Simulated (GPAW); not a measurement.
# HfB (Fm-3m) in GPAW: convergence with smearing width (eV)

Aim: find how far smearing width (eV) must go before the results for HfB settle, at PBE. This setting moves, with any that are tied to it; all else stays.

Program: GPAW 26.7.0. These are calculated values, not measurements. Logs are shortened: lines on timing, memory, paths and dates and some standing lists are left out, and cuts for length are marked. The log counts tension as positive stress, the text compression.

## Step 1: The structure

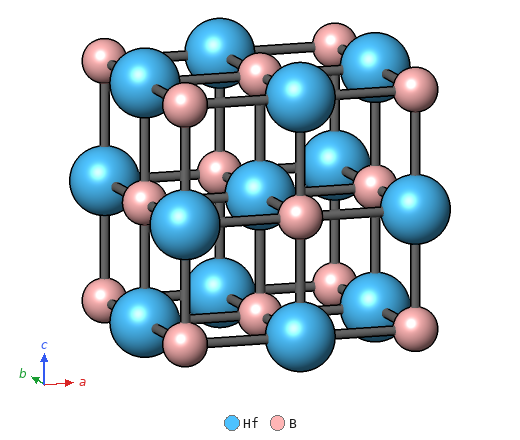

The structure, seen slightly off an axis (hafnium blue, boron pink).

## Step 2: With smearing width (eV) 0.5

Input file run.py:

```python
from ase import Atoms
from ase.dft.bandgap import bandgap
from ase.io import write
from ase.units import GPa
from gpaw import GPAW, PW

atoms = Atoms(['Hf', 'B'],
              cell=[[0.0, 2.31, 2.31],
                    [2.31, 0.0, 2.31],
                    [2.31, 2.31, 0.0]],
              scaled_positions=[[0.5, 0.5, 0.5],
                                [0.0, 0.0, 0.0]],
              pbc=True)

calc = GPAW(mode=PW(800),
            xc='PBE',
            kpts={'size': (10, 10, 10), 'gamma': True},
            occupations={'name': 'fermi-dirac', 'width': 0.5},
            nbands=17,
            convergence={'density': 1e-05, 'energy': 1e-05},
            maxiter=100,
            txt='gpaw.txt')
atoms.calc = calc
energy = atoms.get_potential_energy()
forces = atoms.get_forces()
stress = atoms.get_stress()
calc.write('gs.gpw')
write('result.traj', atoms)
print(f'Energy: {energy:.6f} eV')
print('Forces (eV/A):')
print(forces.round(4))
print('Stress (GPa):', (stress / GPa).round(3))
print('Fermi level:', round(calc.get_fermi_level(), 4), 'eV')
print(f'Gap: {bandgap(calc)[0]:.4f} eV, direct: {bandgap(calc, direct=True)[0]:.4f} eV')
```

Potentials or basis: GPAW PAW data sets (gpaw-data 1.2.1), pw.

Run with:

```
$ OMP_NUM_THREADS=1 python run.py
```

gpaw.txt:

```text
__  _  _
 | _ |_)|_||  |
 |__||  | ||/\| - 26.7.0

Input parameters:
  mode=PW(ecut=800.0),
  convergence={'density': 1e-05, 'energy': 1e-05},
  kpts=MonkhorstPack(size=(10, 10, 10), gamma=True),
  maxiter=100,
  nbands=17,
  occupations=Occupations(name='fermi-dirac', width=0.5),
  xc=XC(name='PBE')

Diagonalizing LCAO Hamiltonian
Converting LCAO to pw mode

               Hf

       B

Atoms  # Å, Bohr magnetons
|   | symbol |        x |        y |        z |    initial magnetic moments |
|---|--------|----------|----------|----------|-----------------------------|
| 0 |     Hf | 2.310000 | 2.310000 | 2.310000 | ( 0.0000,  0.0000,  0.0000) |
| 1 |      B | 0.000000 | 0.000000 | 0.000000 | ( 0.0000,  0.0000,  0.0000) |

Unit cell  # Å
| periodic |        x |        y |        z |  lengths |    angles |
|----------|----------|----------|----------|----------|-----------|
|      yes | 0.000000 | 2.310000 | 2.310000 | 3.266833 | 60.000000 |
|      yes | 2.310000 | 0.000000 | 2.310000 | 3.266833 | 60.000000 |
|      yes | 2.310000 | 2.310000 | 0.000000 | 3.266833 | 60.000000 |

Number of symmetries: 48
Symmetry operations  # r_c * U_cc + t_c -> r_c
|    | kind |            matrix            |
|----|------|------------------------------|
|  0 |  σ   |  1, 0, 0,  1, 0,-1,  1,-1, 0 |
|  1 |  C2  |  1, 0, 0,  1,-1, 0,  1, 0,-1 |
|  2 |  E   |  1, 0, 0,  0, 1, 0,  0, 0, 1 |
|  3 |  σ   |  1, 0, 0,  0, 0, 1,  0, 1, 0 |
|  4 |  C4  |  1, 0,-1,  1, 0, 0,  1,-1, 0 |
|  5 |  S6  |  1, 0,-1,  1,-1, 0,  1, 0, 0 |
|  6 |  σ   |  1, 0,-1,  0, 1,-1,  0, 0,-1 |
|  7 |  C3  |  1, 0,-1,  0, 0,-1,  0, 1,-1 |
|  8 |  S6  |  1,-1, 0,  1, 0, 0,  1, 0,-1 |
|  9 |  C4  |  1,-1, 0,  1, 0,-1,  1, 0, 0 |
| 10 |  C3  |  1,-1, 0,  0,-1, 1,  0,-1, 0 |
| 11 |  σ   |  1,-1, 0,  0,-1, 0,  0,-1, 1 |
| 12 |  σ   |  0, 1, 0,  1, 0, 0,  0, 0, 1 |
| 13 |  C4  |  0, 1, 0,  0, 1,-1, -1, 1, 0 |
| 14 |  C3  |  0, 1, 0,  0, 0, 1,  1, 0, 0 |
| 15 |  S6  |  0, 1, 0, -1, 1, 0,  0, 1,-1 |
| 16 |  C2  |  0, 1,-1,  1, 0,-1,  0, 0,-1 |
| 17 |  σ   |  0, 1,-1,  0, 1, 0, -1, 1, 0 |
| 18 |  S4  |  0, 1,-1,  0, 0,-1,  1, 0,-1 |
| 19 |  C4  |  0, 1,-1, -1, 1, 0,  0, 1, 0 |
| 20 |  C3  |  0, 0, 1,  1, 0, 0,  0, 1, 0 |
| 21 |  σ   |  0, 0, 1,  0, 1, 0,  1, 0, 0 |
| 22 |  S6  |  0, 0, 1,  0,-1, 1, -1, 0, 1 |
| 23 |  C4  |  0, 0, 1, -1, 0, 1,  0,-1, 1 |
| 24 |  S4  |  0, 0,-1,  1, 0,-1,  0, 1,-1 |
| 25 |  C3  |  0, 0,-1,  0, 1,-1,  1, 0,-1 |
| 26 |  C2  |  0, 0,-1,  0,-1, 0, -1, 0, 0 |
| 27 |  S6  |  0, 0,-1, -1, 0, 0,  0,-1, 0 |
| 28 |  S4  |  0,-1, 1,  1,-1, 0,  0,-1, 0 |
| 29 |  C4  |  0,-1, 1,  0, 0, 1, -1, 0, 1 |
| 30 |  C2  |  0,-1, 1,  0,-1, 0,  1,-1, 0 |
| 31 |  σ   |  0,-1, 1, -1, 0, 1,  0, 0, 1 |
| 32 |  C3  |  0,-1, 0,  1,-1, 0,  0,-1, 1 |
| 33 |  S6  |  0,-1, 0,  0, 0,-1, -1, 0, 0 |
| 34 |  S4  |  0,-1, 0,  0,-1, 1,  1,-1, 0 |
| 35 |  C2  |  0,-1, 0, -1, 0, 0,  0, 0,-1 |
| 36 |  C2  | -1, 1, 0,  0, 1, 0,  0, 1,-1 |
| 37 |  S6  | -1, 1, 0,  0, 1,-1,  0, 1, 0 |
| 38 |  S4  | -1, 1, 0, -1, 0, 1, -1, 0, 0 |
| 39 |  C3  | -1, 1, 0, -1, 0, 0, -1, 0, 1 |
| 40 |  S6  | -1, 0, 1,  0, 0, 1,  0,-1, 1 |
| 41 |  C2  | -1, 0, 1,  0,-1, 1,  0, 0, 1 |
| 42 |  C3  | -1, 0, 1, -1, 1, 0, -1, 0, 0 |
| 43 |  S4  | -1, 0, 1, -1, 0, 0, -1, 1, 0 |
| 44 |  C2  | -1, 0, 0,  0, 0,-1,  0,-1, 0 |
| 45 |  i   | -1, 0, 0,  0,-1, 0,  0, 0,-1 |
| 46 |  σ   | -1, 0, 0, -1, 1, 0, -1, 0, 1 |
| 47 |  C2  | -1, 0, 0, -1, 0, 1, -1, 1, 0 |

BZ-sampling:
  Number of BZ points: 1000
  Number of IBZ points: 47

  Monkhorst-Pack size: [10, 10, 10]
  Monkhorst-Pack shift: [0.05, 0.05, 0.05]

K-points  # in reciprocal-cell coordinates
|     |                                coordinates |     weight |
|-----|--------------------------------------------|------------|
|   0 | (  0.00000000,   0.00000000,   0.00000000) | 0.00100000 |
|   1 | (  0.10000000,   0.10000000,   0.00000000) | 0.00600000 |
|   2 | (  0.10000000,   0.10000000,   0.10000000) | 0.00800000 |
|   3 | (  0.20000000,   0.10000000,   0.10000000) | 0.01200000 |
|   4 | (  0.20000000,   0.20000000,   0.00000000) | 0.00600000 |
|   5 | (  0.20000000,   0.20000000,   0.10000000) | 0.02400000 |
|   6 | (  0.20000000,   0.20000000,   0.20000000) | 0.00800000 |
|   7 | (  0.30000000,   0.20000000,   0.10000000) | 0.02400000 |
|   8 | (  0.30000000,   0.20000000,   0.20000000) | 0.02400000 |
|   9 | (  0.30000000,   0.30000000,   0.00000000) | 0.00600000 |
| ... |                                            |            |
|  46 | (  0.50000000,   0.50000000,   0.50000000) | 0.00400000 |

Plane wave coefficients: 1295
Cutoff: 800.0 eV

Spin-components: 1 (collinear spins)
Bands:           17
Projectors:      11
Spin-degeneracy: 2
Datatype:        complex128

Parallelization:
  kpt:    1
  domain: 1
  band:   1

Density:
  Valence electrons: 15.0
  Components: 1
  Grid points: [24 24 24]
  Charge: 0.0  # |e|

Potential:
  Grid points: [24 24 24]

species:
  Hf:
    name:    Hafnium
    Z:       72.0
    valence: 12
    core:    60
    charge:  0.0  # [|e|]
    compensation charges:
      type: gauss
      rc: 0.41  # [Å]
      lmax: 2
    cutoffs:
      filter: 2.36  # [Å]
      core: 4.02  # [Å]
    projectors
    | kind |    occ | energy [eV] | rcut [Å] |
    |------|--------|-------------|----------|
    |   5s |  2.000 |     -66.831 |    1.397 |
    |   6s |  2.000 |      -5.097 |    1.397 |
    |   5p |  6.000 |     -35.599 |    1.307 |
    |   6p |  0.000 |      -1.401 |    1.307 |
    |   5d |  2.000 |      -2.699 |    1.334 |
    |    d |        |      24.513 |    1.334 |

    Using partial waves for Hf as LCAO basis

  B:
    name:    Boron
    Z:       5.0
    valence: 3
    core:    2
    charge:  0.0  # [|e|]
    compensation charges:
      type: gauss
      rc: 0.20  # [Å]
      lmax: 2
    cutoffs:
      filter: 1.14  # [Å]
      core: 1.38  # [Å]
    projectors
    | kind |    occ | energy [eV] | rcut [Å] |
    |------|--------|-------------|----------|
    |   2s |  2.000 |      -9.443 |    0.635 |
    |   2p |  1.000 |      -3.606 |    0.635 |
    |    s |        |      17.768 |    0.635 |
    |    p |        |      23.605 |    0.635 |
    |    d |        |       0.000 |    0.635 |

    Using partial waves for B as LCAO basis

Reference energy: -410555.604843  # eV

eigensolver:
  PPCG
  Converge bands: occupied
  niter=2

density mixing:
  MSR1-Mixer
  Pratt-step length: 0.05
  Maximum mixing coefficient: 0.75
  Old densities: 10
  SVD Regularization: 0.005
  Good broyden scale: 1.0
  Trust region scale: 1.0
  Backstep threshold: 4.0
  History deletion threshold: 6.0
  Fourier metric: weight=20.0, sigma=0.015

occupation numbers:
  Fermi-Dirac:
    width: 0.5000  # eV

poisson solver:
  ecut: 6400.0  # eV

xc functional:
  name: PBE with 2 nearest neighbor stencil

convergence criteria:
- Maximum integral of absolute [dens]ity change: 1e-05 electrons / valence electron
- Maximum [total energy] change in last 3 cyles: 1e-05 eV / valence electron
- Maximum integral of absolute [eigenst]ate change: 4e-08 eV^2 / valence electron
maximum number of iterations: 100

SCF iterations
|iter     | |      energy | eigst |  dens |
|---------|-|-------------|-------|-------|
|iter:   1| |  -15.560416 | -0.30 |       |
|iter:   2| |  -15.349928 | -2.59 | -0.96 |
|iter:   3| |  -14.688060 | -1.56 | -1.02 |
|iter:   4| |  -14.703941 | -3.37 | -1.83 |
|iter:   5| |  -14.709759 | -3.92 | -2.12 |
|iter:   6| |  -14.709764 | -6.52 | -3.63 |
|iter:   7| |  -14.709770c| -7.08 | -4.03 |
|iter:   8| |  -14.709770c| -8.53c| -5.13c|

Converged in 8 steps
Energy contributions relative to reference atoms: (reference = -410555.604843)

Energy contributions:
  Kinetic:          37.778740
  Coulomb:         -32.909834
  Zero:             -0.461517
  External:          0.000000
  Xc:              -18.705176
  Entropy:          -0.823964
  Spinorbit:         0.000000
  ----------------------------
  Free energy:     -15.121752
  Extrapolated:    -14.709770

dipole moment: (-7.110161, -7.110161, -7.110161)  # |e|*Ang

Fermi level: 10.777
Eigenvalues  # (at kpt = [0.000, 0.000, 0.000])
| band index |      eig [eV] | occ [0-2] |
|------------|---------------|-----------|
|          0 |       -49.179 |     2.000 |
|          1 |       -17.906 |     2.000 |
|          2 |       -17.906 |     2.000 |
|          3 |       -17.906 |     2.000 |
|          4 |         0.892 |     2.000 |
|          5 |        12.622 |     0.049 |
|          6 |        12.622 |     0.049 |
|          7 |        12.622 |     0.049 |
|          8 |        14.443 |     0.001 |
|          9 |        14.443 |     0.001 |
|         10 |        14.443 |     0.001 |
|         11 |        14.665 |     0.001 |
|         12 |        14.665 |     0.001 |
|        ... |               |           |
|         16 |        35.910 |     0.000 |

No gap
No difference between direct/indirect transitions

Forces  # eV/Ang
|        x |       y |       z |
|----------|---------|---------|
| -0.00000 | 0.00000 | 0.00000 |  # Hf   0
|  0.00000 | 0.00000 | 0.00000 |  # B    1

Stress tensor  # eV/Ang^3
|         x |         y |         z |
|-----------|-----------|-----------|
| -0.212658 |  0.000000 | -0.000000 |
|  0.000000 | -0.212658 |  0.000000 |
| -0.000000 |  0.000000 | -0.212658 |

# Writing to gs.gpw (mode='')
```

Wall time 17 s (1 thread of Arm Neoverse V2, shared host); peak memory 0.17 GiB.

What came out:

```yaml
Free_energy: -15.1218 eV
Pressure: 34.1 GPa
Band_gap_on_the_k_mesh: none (metal or under the smearing width)
```

## Step 3: With smearing width (eV) 0.3

Changes to run.py since step 2:

```diff
@@ -17,3 +17,3 @@
             kpts={'size': (10, 10, 10), 'gamma': True},
-            occupations={'name': 'fermi-dirac', 'width': 0.5},
+            occupations={'name': 'fermi-dirac', 'width': 0.3},
             nbands=17,
```

Potentials or basis: GPAW PAW data sets (gpaw-data 1.2.1), pw.

Run with:

```
$ OMP_NUM_THREADS=1 python run.py
```

Wall time 17 s (1 thread of Arm Neoverse V2, shared host); peak memory 0.17 GiB.

What came out:

```yaml
Free_energy: -14.8510 eV
Pressure: 32.9 GPa
Band_gap_on_the_k_mesh: none (metal or under the smearing width)
```

## Step 4: With smearing width (eV) 0.2

Changes to run.py since step 3:

```diff
@@ -17,3 +17,3 @@
             kpts={'size': (10, 10, 10), 'gamma': True},
-            occupations={'name': 'fermi-dirac', 'width': 0.3},
+            occupations={'name': 'fermi-dirac', 'width': 0.2},
             nbands=17,
```

Run with:

```
$ OMP_NUM_THREADS=1 python run.py
```

Run time: 17 s. Hardware: 1 thread of Arm Neoverse V2, shared host; peak memory 0.17 GiB.

The run converged. Its results:

* Free energy: -14.7643 eV
* Pressure: 32.5 GPa
* Band gap on the k mesh: none (metal or under the smearing width)

## Step 5: With smearing width (eV) 0.15

Changes to run.py since step 4:

```diff
@@ -17,3 +17,3 @@
             kpts={'size': (10, 10, 10), 'gamma': True},
-            occupations={'name': 'fermi-dirac', 'width': 0.2},
+            occupations={'name': 'fermi-dirac', 'width': 0.15},
             nbands=17,
```

Run with:

```
$ OMP_NUM_THREADS=1 python run.py
```

Wall time 17 s (1 thread of Arm Neoverse V2, shared host); peak memory 0.17 GiB.

The run converged. Its results:

```yaml
Free_energy: -14.7339 eV
Pressure: 32.3 GPa
Band_gap_on_the_k_mesh: none (metal or under the smearing width)
```

## Step 6: With smearing width (eV) 0.1

Changes to run.py since step 5:

```diff
@@ -17,3 +17,3 @@
             kpts={'size': (10, 10, 10), 'gamma': True},
-            occupations={'name': 'fermi-dirac', 'width': 0.15},
+            occupations={'name': 'fermi-dirac', 'width': 0.1},
             nbands=17,
```

Potentials or basis: GPAW PAW data sets (gpaw-data 1.2.1), pw.

Run with:

```
$ OMP_NUM_THREADS=1 python run.py
```

Wall time 18 s (1 thread of Arm Neoverse V2, shared host); peak memory 0.17 GiB.

The run converged. Its results:

```yaml
Free_energy: -14.7114 eV
Pressure: 32.1 GPa
Band_gap_on_the_k_mesh: none (metal or under the smearing width)
```

## Step 7: With smearing width (eV) 0.05

Changes to run.py since step 6:

```diff
@@ -17,3 +17,3 @@
             kpts={'size': (10, 10, 10), 'gamma': True},
-            occupations={'name': 'fermi-dirac', 'width': 0.1},
+            occupations={'name': 'fermi-dirac', 'width': 0.05},
             nbands=17,
```

Run with:

```
$ OMP_NUM_THREADS=1 python run.py
```

Wall time 19 s (1 thread of Arm Neoverse V2, shared host); peak memory 0.17 GiB.

Results (log left out):

| Property | Result |
| --- | --- |
| Free energy | -14.6963 eV |
| Pressure | 31.9 GPa |
| Band gap on the k mesh | none (metal or under the smearing width) |

## Step 8: With smearing width (eV) 0.025

Changes to run.py since step 7:

```diff
@@ -17,3 +17,3 @@
             kpts={'size': (10, 10, 10), 'gamma': True},
-            occupations={'name': 'fermi-dirac', 'width': 0.05},
+            occupations={'name': 'fermi-dirac', 'width': 0.025},
             nbands=17,
```

Run with:

```
$ OMP_NUM_THREADS=1 python run.py
```

It took 19 s on 1 thread of Arm Neoverse V2, shared host; peak memory 0.17 GiB.

It converged, with:

```yaml
Free_energy: -14.6918 eV
Pressure: 31.7 GPa
Band_gap_on_the_k_mesh: none (metal or under the smearing width)
```

## Step 9: With smearing width (eV) 0.01

Changes to run.py since step 8:

```diff
@@ -17,3 +17,3 @@
             kpts={'size': (10, 10, 10), 'gamma': True},
-            occupations={'name': 'fermi-dirac', 'width': 0.025},
+            occupations={'name': 'fermi-dirac', 'width': 0.01},
             nbands=17,
```

Potentials or basis: GPAW PAW data sets (gpaw-data 1.2.1), pw.

Run with:

```
$ OMP_NUM_THREADS=1 python run.py
```

Wall time 20 s (1 thread of Arm Neoverse V2, shared host); peak memory 0.17 GiB.

It converged, with:

| Item | Value |
| --- | --- |
| Free energy | -14.6902 eV |
| Pressure | 31.6 GPa |
| Band gap on the k mesh | none (metal or under the smearing width) |

## Step 10: Summary

| smearing width (eV) | energy less the tightest run, at zero smearing (meV/atom) | pressure (GPa) | SCF cycles | CPU time (s) | peak memory (GiB) |
| --- | --- | --- | --- | --- | --- |
| 0.5 | -9.95 | 34.07 | 8 | 17 | 0.17 |
| 0.3 | -2.58 | 32.94 | 8 | 17 | 0.17 |
| 0.2 | -2.58 | 32.47 | 8 | 17 | 0.17 |
| 0.15 | -2.29 | 32.28 | 8 | 17 | 0.17 |
| 0.1 | -1.36 | 32.10 | 9 | 18 | 0.17 |
| 0.05 | -0.41 | 31.87 | 9 | 19 | 0.17 |
| 0.025 | -0.12 | 31.71 | 9 | 19 | 0.17 |
| 0.01 | 0.00 | 31.59 | 9 | 20 | 0.17 |

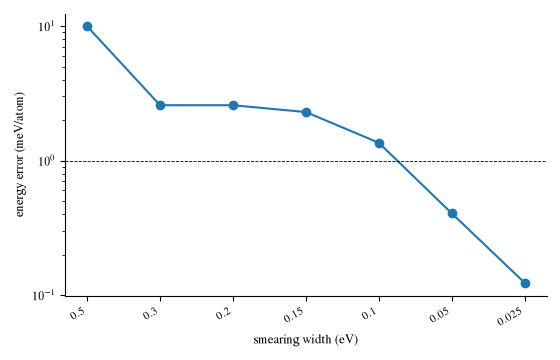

Size of the energy error against the tightest run, which is left out; errors under 0.01 meV/atom are drawn at 0.01, and the dashed line marks 1 meV/atom.

Against the tightest run, the energy stays within 1 meV/atom from 0.05 on. Not settled before the last step: the pressure (to 0.1 GPa). Narrower smearing needs a denser k mesh, so at a fixed mesh the narrowest width isn't the most accurate. The tightest run that finished is the yardstick and may itself not be fully converged.

Caveats: a pressure of tens of GPa on the cell as given is suspect, and the run, the potentials or the cell itself is likely at fault.
